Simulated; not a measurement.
## Geometry relaxation, with input and output: InSe (part 1 of 2)

- system: InSe (P6₃/mmc, 8 atoms in the cell)
- method: DFT PBE, scalar-relativistic, plane waves, PAW, no spin polarisation

The structure comes from a database or a generator, so it may or may not be a known phase. Figures and captions count atoms from 1; the log counts them from 0 in places.

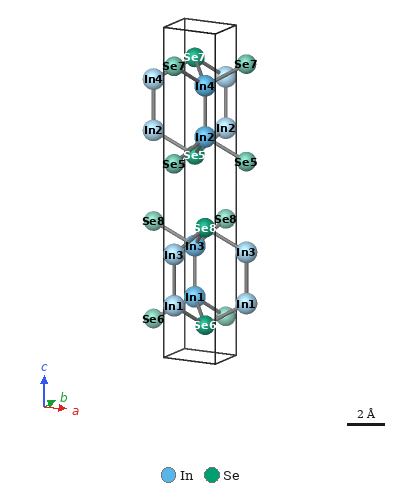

The structure as given in the input (ball-and-stick view of the cell of the calculation, seen slightly off an axis; neighbours outside the cell are drawn fainter; atoms are numbered from 1 in the order of the input). An atom can appear more than once, as a periodic image. Near neighbours in the periodic cell (some may lie outside the picture): In has 1 In at 2.80 Å and 3 Se at 2.65 Å; Se has 3 In at 2.65 Å.

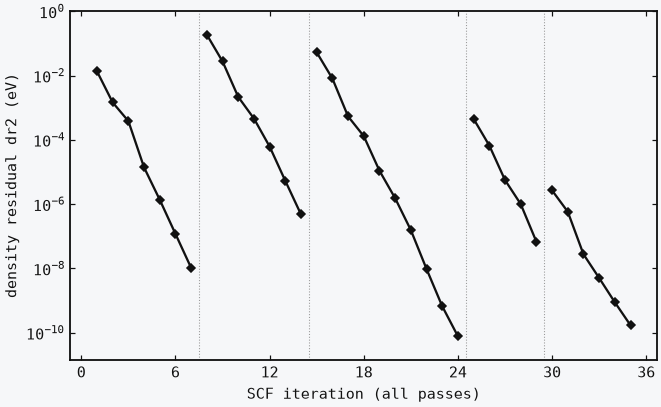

Convergence of the self-consistent field: density residual dr2 against the SCF iteration. The dotted lines part the SCF passes of the relaxation: geometry steps, rejected trials and re-solves on a re-selected basis. The 5 passes take 5 to 10 iterations each, 35 in all.

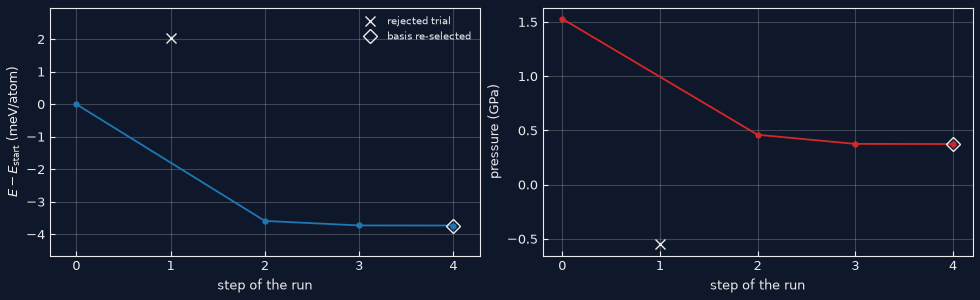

Progress of the relaxation, step by step (the first geometry is step 0 here and step 1 in the log).

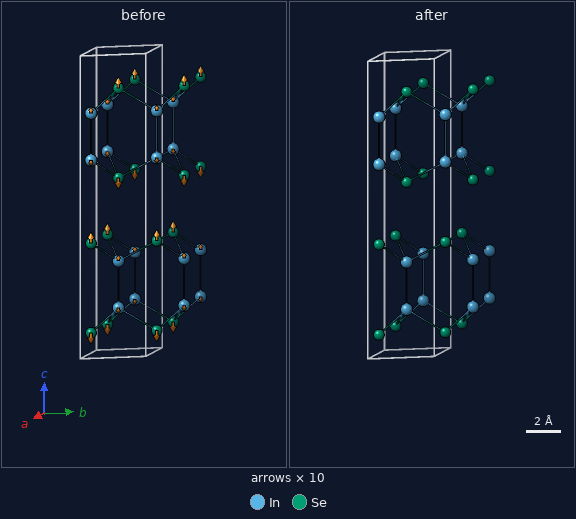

Before (left) and after (right) the relaxation, at one scale (ball-and-stick view of the cell of the calculation, repeated 2 × 2 × 1, seen slightly off an axis). The orange arrows give the displacements (without the part carried along by the change of the cell), magnified 10 times. The largest moves relative to the cell, 0.073 Å, are those of Se5, Se6, Se7 and Se8. Largest moves by element: Se 0.073 Å, In 0.037 Å. The drawn cell changes at constant volume: a = b 4.036 → 4.072 Å (+0.9 %), c 18.026 → 17.712 Å (−1.7 %). Among the contacts that change: In1–In3 2.795 → 2.820 Å, In1–Se6 2.651 → 2.676 Å. The space group stays P6_3/mmc (No. 194). The energy falls by 3.7 meV per atom in 3 geometry steps. The largest force component goes from 0.23 to 0.0072 eV/Å. Pressure: 1.53 GPa at the start and 0.38 GPa at the end. The line search rejected the trial step at point 1 (counted from 0) and went back. A last SCF at the same geometry on a re-selected plane-wave basis shifts the energy by next to nothing (0.0 meV per atom). (Atoms are counted from 1 in the order of the input.)

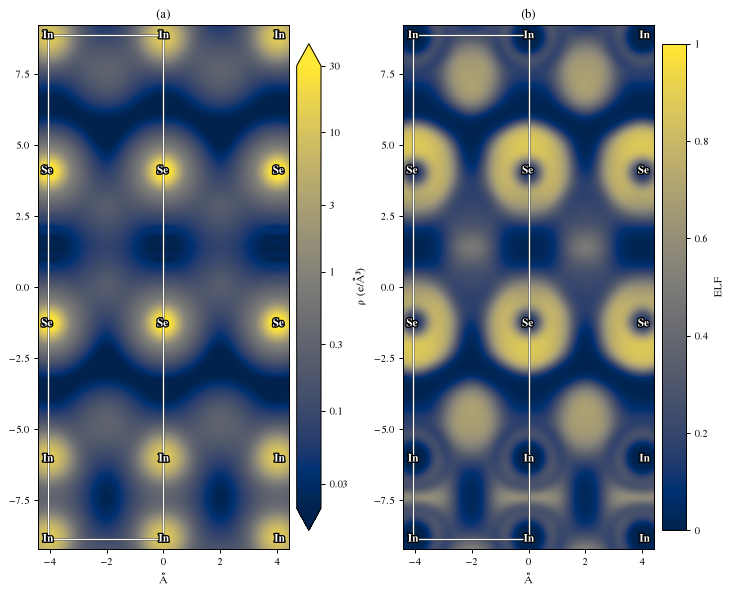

(a) valence electron density; (b) ELF on the (010) plane of the conventional cell. Atoms in the plane: In and Se. In–In (2.82 Å): ρ is about 0.33 e/Å³ halfway; the ELF is about 0.55 at the midpoint. Away from the nuclei the density in this plane falls to 0.006 e/Å³ at its lowest. In a PAW calculation such maps are meaningful between the atoms, not at the nuclei.

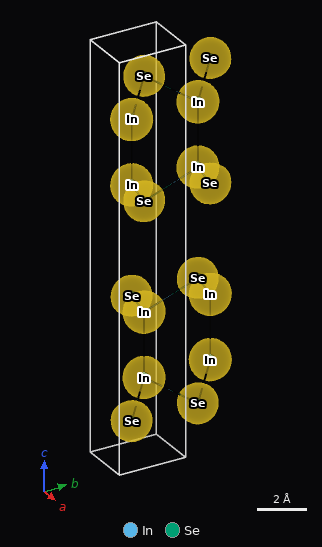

Isosurface of the valence charge density (pseudo) at 0.8 e/Å³ (yellow), seen slightly off an axis. Sticks mark near contacts. The outline is the cell set on symmetry axes. At this value the density breaks into separate islands; it holds about 70 % of the electrons treated as valence (semicore included). It is pinched off along the In–Se (2.68 Å) and In–In (2.82 Å) contacts. On the grid the lowest density along these lines, outside the cores, is 0.37 e/Å³ (In–Se, 2.68 Å) and 0.33 e/Å³ (In–In, 2.82 Å).

The input that produced these results follows, with the program's output.

**Input**
```yaml
crystal:
  lattice:
    - [4.0362225863, 0.0, 0.0]
    - [-2.0181112931, 3.495471295, 0.0]
    - [0.0, 0.0, 18.026135114]
  atoms:
    - { symbol: In, position: [0.3333333333, 0.6666666667, 0.1724674677] }
    - { symbol: In, position: [0.6666666667, 0.3333333333, 0.6724674677] }
    - { symbol: In, position: [0.3333333333, 0.6666666667, 0.3275325323] }
    - { symbol: In, position: [0.6666666667, 0.3333333333, 0.8275325323] }
    - { symbol: Se, position: [0.3333333333, 0.6666666667, 0.6023185495] }
    - { symbol: Se, position: [0.6666666667, 0.3333333333, 0.1023185495] }
    - { symbol: Se, position: [0.3333333333, 0.6666666667, 0.8976814505] }
    - { symbol: Se, position: [0.6666666667, 0.3333333333, 0.3976814505] }
basis:
  ecutwfc: 420
kpoints:
  mp_grid: { grid: [12, 12, 2] }
hamiltonian:
  xc: pbe
scf:
  occupations: { method: gaussian, width: 0.02 }
output:
  forces: true
  stress: true
  eigenvalues: true
  write_density: true
  write_potential: true
  elf: true
  volumetric_format: npy
relax:
  adjacent_minimum: "off"
  f_tol: 0.01
  max_steps: 30
  cell: { stress_tol: 0.1, fix: [volume] }
```

Launch command:
```bash
dft run input.yaml --threads 1 --pin off --max-ram 2560MiB --backend cpu --events-out ev --progress --plain --runs-dir out
```

**What the program printed**
```
Engine: dft, x86_64-unknown-linux-gnu
Pseudopotentials: kind: paw
Pseudopotential: In, paw, valence charge 13, recommended cutoff 420 eV (normal), In.paw
Pseudopotential: Se, paw, valence charge 16, recommended cutoff 420 eV (normal), Se.paw
Functional definition: PBE
  parameter kappa = 0.804
  parameter beta = 0.06672455060314922
  exchange = pbe_x(kappa = kappa, mu = beta*pi^2/3)
  correlation = pbe_c(beta = beta)
Crystal: 8 atoms, lattice volume = 254.322 Å³
Basis set: ecut = 420 eV, 4969 PW (Γ), exchange–correlation on 54×54×250 points (8 copies of the dense FFT grid, shifted against one another)
Bands: 70, of which v1, the nominal top of the filled ones, is band 58 counted from 1 (57 counted from 0)
Symmetry: 24 space group operations
Space group: P63/mmc (ITA 194), of the structure as read, at distance tolerance 6.3e-5 Å
k-points: 38 of 288
Non-local potential: In, projectors of the file, l = 0: 2, l = 1: 2, l = 2: 2, l = 3: 2
Non-local potential: Se, projectors of the file, l = 0: 2, l = 1: 2, l = 2: 3, l = 3: 1
PAW form: soft (Blöchl's): semilocal exchange-correlation on the pseudo side does not see the compensation charge
PAW one-centre angular grid: In, 590 points (default); XC on 64 Gauss nodes
PAW one-centre angular grid: Se, 590 points (default); XC on 64 Gauss nodes
Initial density: superposition of atomic densities (neutral atoms: chi_scale 0, normalization atom), corrected by the library's trained network
Initial wavefunctions: pseudopotential atomic-orbital guess
Functional: x = pbe(κ = 0.804, μ = 0.2195149727645171), c = pbe(β = 0.06672455060314922)
SCF iter   1: F=—  HF=-44271.862916 eV  |F-HF|=—  |Δ(HF+E_count)|=         —  Δρ=1.69e-3  dr2=1.36e-2  ethr=1.77e-3  ⟨swp⟩=6.2  Hψ=10377  notcnv=0
preconditioner: auto → Resta (q_TF=auto, 2.394 Å⁻¹)  ε∞=3.1  [insulator: Δε(μ)=0.751 eV  Ē_g=13.909 eV  σ=0.020 eV  W_gap=1.00  n_scr=66 (ndim 8)  ℏωp=20.3 eV  f_vac=0.161  D(μ)=0.00/eV (n_scr^D=0)  ε∞_Penn≈3.1]
SCF iter   2: F=—  HF=-44271.859289 eV  |F-HF|=—  |Δ(HF+E_count)|=   3.63e-3  Δρ=7.18e-4  dr2=1.46e-3  ethr=1.17e-5  ⟨swp⟩=2.0  Hψ=4684  notcnv=0  defer=288
SCF iter   3: F=—  HF=-44271.859496 eV  |F-HF|=—  |Δ(HF+E_count)|=   2.07e-4  Δρ=3.69e-4  dr2=3.85e-4  ethr=1.26e-6  ⟨swp⟩=2.8  Hψ=4159  notcnv=0  defer=288
SCF iter   4: F=—  HF=-44271.859712 eV  |F-HF|=—  |Δ(HF+E_count)|=   2.17e-4  Δρ=6.50e-5  dr2=1.39e-5  ethr=3.32e-7  ⟨swp⟩=2.0  Hψ=3056  notcnv=0  defer=288
SCF iter   5: F=—  HF=-44271.859746 eV  |F-HF|=—  |Δ(HF+E_count)|=   3.35e-5  Δρ=1.76e-5  dr2=1.37e-6  ethr=1.19e-8  ⟨swp⟩=2.0  Hψ=4540  notcnv=0  defer=288
SCF iter   6: F=—  HF=-44271.859747 eV  |F-HF|=—  |Δ(HF+E_count)|=   1.46e-6  Δρ=6.73e-6  dr2=1.19e-7  ethr=1.18e-9  ⟨swp⟩=2.0  Hψ=4576  notcnv=0  defer=288
SCF iter   7: F=-44271.859747 eV  HF=-44271.859747 eV  |F-HF|=2.18e-8  |Δ(HF+E_count)|=   1.43e-7  Δρ=2.08e-6  dr2=1.04e-8  ethr=8.62e-11  ⟨swp⟩=13.2  Hψ=20771  notcnv=0
SCF 1 converged in 7 iterations: F = -44271.859747 eV  dr2 = 1.04e-8
  greatest PAW one-centre occupation: 1.000 electrons in one spin orbital (limit 2), on the Se atom at site 7 (counted from 0), in its partial waves of l = 2
relax step   1: F+E_penalty+E_count = -44271.85974742 eV  Δ(F+E_penalty+E_count) = +0.000e0 eV  max|allowed force component| = 2.272e-1 eV/Å  Δτ_max = 0.0000 Å  P = +1.530 GPa  Ω = 254.322 Å³  fix = [volume]  reactions: volume +1.530 GPa  (7 SCF iters, dr2 threshold 1.00e-7 eV, accepted)
Basis set: ecut = 420 eV, 4931 PW (Γ), exchange–correlation on 54×54×250 points (8 copies of the dense FFT grid, shifted against one another)
Initial density: handed on by an earlier stage of this run
Initial wavefunctions: those handed on with the density
iter 1 solved again at ethr=1.60e-4 eV; its pass at ethr=3.10e-3 eV (dr2=1.86e-1 eV) is discarded
SCF iter   1: F=—  HF=-44271.906796 eV  |F-HF|=—  |Δ(HF+E_count)|=         —  Δρ=9.34e-3  dr2=1.87e-1  ethr=1.60e-4  ⟨swp⟩=2.4  Hψ=11073  notcnv=0
preconditioner: auto → Resta (q_TF=auto, 2.394 Å⁻¹)  ε∞=3.2  [insulator: Δε(μ)=0.487 eV  Ē_g=13.751 eV  σ=0.020 eV  W_gap=1.00  n_scr=66 (ndim 8)  ℏωp=20.3 eV  f_vac=0.126  D(μ)=0.00/eV (n_scr^D=0)  ε∞_Penn≈3.2]
SCF iter   2: F=—  HF=-44271.848150 eV  |F-HF|=—  |Δ(HF+E_count)|=   5.86e-2  Δρ=3.93e-3  dr2=2.77e-2  ethr=1.60e-4  ⟨swp⟩=3.9  Hψ=5228  notcnv=0
SCF iter   3: F=—  HF=-44271.842642 eV  |F-HF|=—  |Δ(HF+E_count)|=   5.51e-3  Δρ=8.69e-4  dr2=2.18e-3  ethr=2.38e-5  ⟨swp⟩=3.0  Hψ=5462  notcnv=0
SCF iter   4: F=—  HF=-44271.843134 eV  |F-HF|=—  |Δ(HF+E_count)|=   4.93e-4  Δρ=3.97e-4  dr2=4.63e-4  ethr=1.88e-6  ⟨swp⟩=2.0  Hψ=5319  notcnv=0
SCF iter   5: F=—  HF=-44271.843324 eV  |F-HF|=—  |Δ(HF+E_count)|=   1.90e-4  Δρ=1.49e-4  dr2=6.22e-5  ethr=3.99e-7  ⟨swp⟩=3.0  Hψ=4880  notcnv=0
SCF iter   6: F=—  HF=-44271.843352 eV  |F-HF|=—  |Δ(HF+E_count)|=   2.82e-5  Δρ=3.29e-5  dr2=5.32e-6  ethr=5.36e-8  ⟨swp⟩=2.2  Hψ=4195  notcnv=0
SCF iter   7: F=-44271.843359 eV  HF=-44271.843359 eV  |F-HF|=3.12e-7  |Δ(HF+E_count)|=   6.25e-6  Δρ=1.11e-5  dr2=4.80e-7  ethr=6.90e-10  ⟨swp⟩=11.8  Hψ=23315  notcnv=0
SCF 2 converged in 7 iterations: F = -44271.843359 eV  dr2 = 4.80e-7
relax step   2: F+E_penalty+E_count = -44271.84335897 eV  Δ(F+E_penalty+E_count) = +1.639e-2 eV  max|allowed force component| = 2.988e-1 eV/Å  Δτ_max = 0.1394 Å  P = -0.549 GPa  Ω = 254.322 Å³  energy of the carried Pulay correction = -2.175e-17 eV  fix = [volume]  (7 SCF iters, dr2 threshold 8.00e-7 eV, rejected (line search))
iter 1 solved again at ethr=4.71e-5 eV; its pass at ethr=3.10e-3 eV (dr2=5.47e-2 eV) is discarded
SCF iter   1: F=—  HF=-44271.906160 eV  |F-HF|=—  |Δ(HF+E_count)|=         —  Δρ=4.76e-3  dr2=5.31e-2  ethr=4.71e-5  ⟨swp⟩=2.5  Hψ=10255  notcnv=0
preconditioner: auto → Resta (q_TF=auto, 2.394 Å⁻¹)  ε∞=3.2  [insulator: Δε(μ)=0.648 eV  Ē_g=13.809 eV  σ=0.020 eV  W_gap=1.00  n_scr=66 (ndim 8)  ℏωp=20.3 eV  f_vac=0.140  D(μ)=0.00/eV (n_scr^D=0)  ε∞_Penn≈3.2]
SCF iter   2: F=—  HF=-44271.889890 eV  |F-HF|=—  |Δ(HF+E_count)|=   1.63e-2  Δρ=2.00e-3  dr2=8.14e-3  ethr=4.58e-5  ⟨swp⟩=3.8  Hψ=5022  notcnv=0
SCF iter   3: F=—  HF=-44271.888217 eV  |F-HF|=—  |Δ(HF+E_count)|=   1.67e-3  Δρ=4.19e-4  dr2=5.39e-4  ethr=7.02e-6  ⟨swp⟩=2.6  Hψ=5066  notcnv=0
SCF iter   4: F=—  HF=-44271.888370 eV  |F-HF|=—  |Δ(HF+E_count)|=   1.53e-4  Δρ=1.89e-4  dr2=1.31e-4  ethr=4.64e-7  ⟨swp⟩=2.0  Hψ=5057  notcnv=0
SCF iter   5: F=—  HF=-44271.888405 eV  |F-HF|=—  |Δ(HF+E_count)|=   3.50e-5  Δρ=5.54e-5  dr2=1.10e-5  ethr=1.13e-7  ⟨swp⟩=2.0  Hψ=4560  notcnv=0
SCF iter   6: F=—  HF=-44271.888455 eV  |F-HF|=—  |Δ(HF+E_count)|=   5.00e-5  Δρ=1.68e-5  dr2=1.53e-6  ethr=9.50e-9  ⟨swp⟩=2.0  Hψ=4864  notcnv=0
SCF iter   7: F=—  HF=-44271.888441 eV  |F-HF|=—  |Δ(HF+E_count)|=   1.41e-5  Δρ=6.85e-6  dr2=1.56e-7  ethr=1.32e-9  ⟨swp⟩=2.0  Hψ=4864  notcnv=0
SCF iter   8: F=—  HF=-44271.888441 eV  |F-HF|=—  |Δ(HF+E_count)|=   2.60e-7  Δρ=1.82e-6  dr2=9.64e-9  ethr=1.34e-10  ⟨swp⟩=2.0  Hψ=4864  notcnv=0
SCF iter   9: F=—  HF=-44271.888441 eV  |F-HF|=—  |Δ(HF+E_count)|=   3.39e-8  Δρ=4.62e-7  dr2=6.67e-10  ethr=8.31e-12  ⟨swp⟩=2.1  Hψ=4075  notcnv=0
SCF iter  10: F=-44271.888441 eV  HF=-44271.888441 eV  |F-HF|=1.24e-10  |Δ(HF+E_count)|=   2.64e-9  Δρ=1.70e-7  dr2=7.75e-11  ethr=1.00e-12  ⟨swp⟩=7.2  Hψ=13122  notcnv=0
SCF 3 converged in 10 iterations: F = -44271.888441 eV  dr2 = 7.75e-11
relax step   3: F+E_penalty+E_count = -44271.88844133 eV  Δ(F+E_penalty+E_count) = -2.869e-2 eV  max|allowed force component| = 5.912e-3 eV/Å  Δτ_max = 0.0677 Å  P = +0.461 GPa  Ω = 254.322 Å³  energy of the carried Pulay correction = -2.175e-17 eV  fix = [volume]  reactions: volume +0.461 GPa  (10 SCF iters, accepted)
Basis set: ecut = 420 eV, 4943 PW (Γ), exchange–correlation on 54×54×250 points (8 copies of the dense FFT grid, shifted against one another)
iter 1 solved again at ethr=4.85e-7 eV; its pass at ethr=3.10e-3 eV (dr2=5.63e-4 eV) is discarded
```

A run of the PBE fixed-volume relaxation behind this (8 atoms in its input) took 3 min on one thread of Intel Xeon Platinum 8375C (Ice Lake), with a peak memory of 0.86 GiB. The host was shared with other jobs. The program was a development build.
